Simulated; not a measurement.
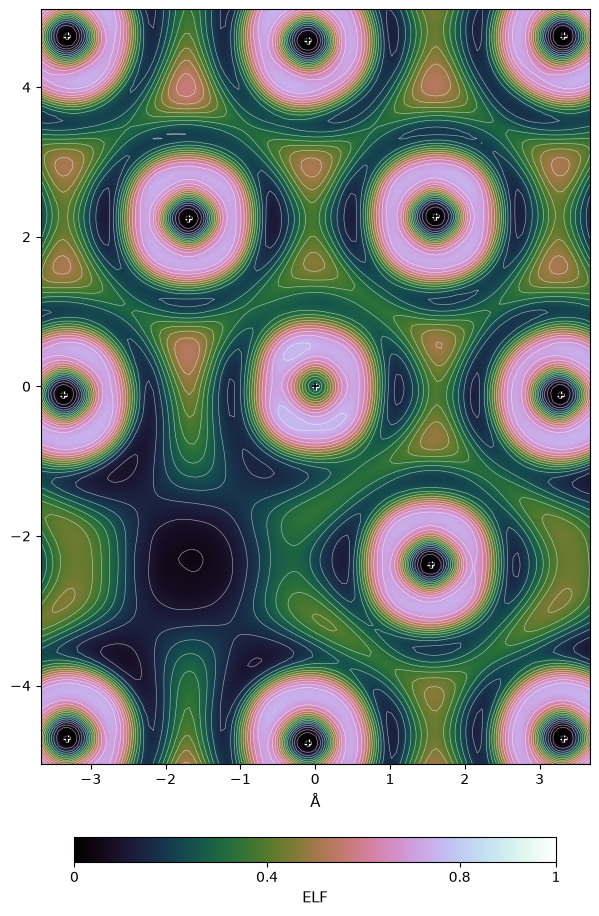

The electron localisation function on a plane through atoms (crosses mark nuclei in the plane).

Method: DFT PBE, scalar-relativistic, plane waves, PAW.

Candidates:
A. Ta14Mo (cell with a defect), a = 6.64 Å, b = 6.64 Å, c = 6.64 Å, α = 90.00°, β = 90.00°, γ = 90.00°. Computed without spin polarisation.
B. WSe2, a = 3.32 Å, b = 3.32 Å, c = 15.04 Å, α = 90.00°, β = 90.00°, γ = 120.00°. Space group P6₃/mmc; a cell that goes back to a database of computed crystals (as listed there, or changed since), not necessarily the ambient phase.

Which candidate gave the map?

Candidate A: Ta14Mo on the (11̄0) plane of the calculation cell, which holds Mo and Ta. Ta–Mo (2.78 Å): the ELF is about 0.35 at the midpoint. Ta–Ta (2.85 Å): the ELF is about 0.30 at the midpoint.

Wall times: PBE cell relaxation (6 atoms), 85 s on 2 threads of Arm Neoverse V1; PBE relaxation (15 atoms), 85 s on 4 threads of Arm Neoverse V2. This isn't a like-for-like benchmark. The hosts were shared, so the times are rough. The program was a development build.
